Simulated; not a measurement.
This input was run:

```yaml
crystal:
  lattice:
    - [2.3059043427, 1.331314493, 1.6909537039]
    - [-2.3059043427, 1.331314493, 1.6909537039]
    - [0.0, -2.662628986, 1.6909537039]
  atoms:
    - { symbol: Te, position: [0.5, 0.5, 0.5] }
hamiltonian:
  xc: pbesol
  pseudopotentials: { kind: paw }
kpoints:
  mp_grid: { grid: [7, 7, 7] }
  band_path:
    path:
      - [0.0, 0.0, 0.0]
      - [0.4677709699, -0.5322290301, 0.4677709699]
      - [0.5, -0.5, 0.5]
      - [0.4355419398, 0.4355419398, 0.4355419398]
      - [0.0, 0.0, 0.0]
      - [0.5, -0.5, 0.0]
      - [0.5322290301, -0.4677709699, -0.4677709699]
      - [0.5644580602, -0.4355419398, -0.4355419398]
      - [0.5, 0.0, 0.0]
      - [0.5, -0.5, 0.5]
    npoints: 14
scf:
  occupations: { method: fermi_dirac, width: 0.05 }
  n_extra_bands: 6
output:
  forces: true
  stress: true
  eigenvalues: true
  fatbands: false
  write_density: true
  write_potential: true
  elf: true
  volumetric_format: npy
```

System: Te, space group R-3m, 1 atom in the primitive cell.

Computed with an electronic-structure code: PBEsol, built-in PAW, no spin polarisation, no spin-orbit coupling, 7×7×7 k mesh, 420 eV cutoff, Fermi-Dirac smearing of 0.05 eV.

What will the band structure look like? The path is Γ–P–Z–Q–Γ–F–P1–Q1–L–Z.

A metal: 3 bands cross the Fermi level along this path. Bands cross the Fermi level on Γ–P, Z–Q, Q–Γ, Γ–F, F–P1, Q1–L and L–Z, and not on P–Z and P1–Q1. At Z the nearest levels lie 2.60 eV below and 3.76 eV above the Fermi level.

Spin-orbit coupling is left out, which matters for Te. The PAW data sets were made with another functional. The k mesh is thin for a metal, so its Fermi level is uncertain. This isn't the form of Te at room conditions, which is trigonal, of chains. In reduced coordinates of the cell that was run, P is (0.468, −0.532, 0.468), Z is (0.5, −0.5, 0.5), Q is (0.436, 0.436, 0.436), F is (0.5, −0.5, 0), P1 is (0.532, −0.468, −0.468), Q1 is (0.564, −0.436, −0.436) and L is (0.5, 0, 0).

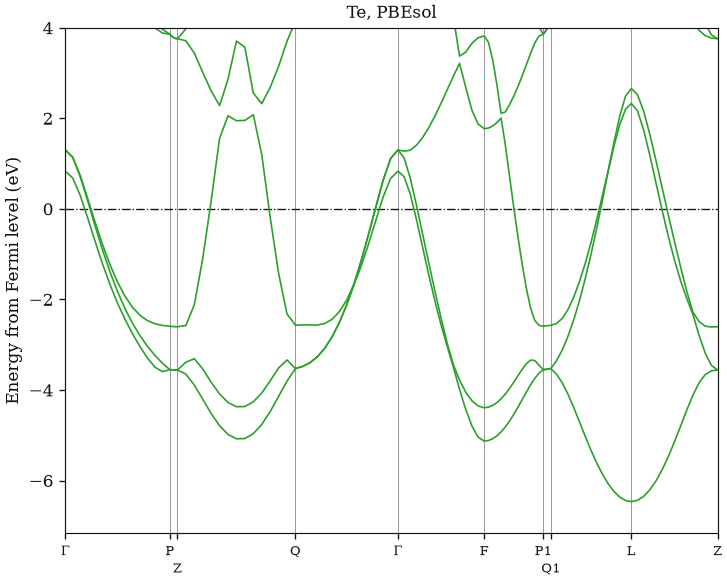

Band structure. Energies are counted from the Fermi level. The path runs straight from each named point to the next.

Cost: the PBEsol band structure behind this took 1.6 s (wall time) on 2 threads of Arm Neoverse V1, with a peak memory of 0.29 GiB. The command was `dft run input.yaml --threads 2 --pin off --max-ram 5632MiB --backend cpu --events-out ev --progress --plain --runs-dir out`. The host was shared, and the program was a development build.
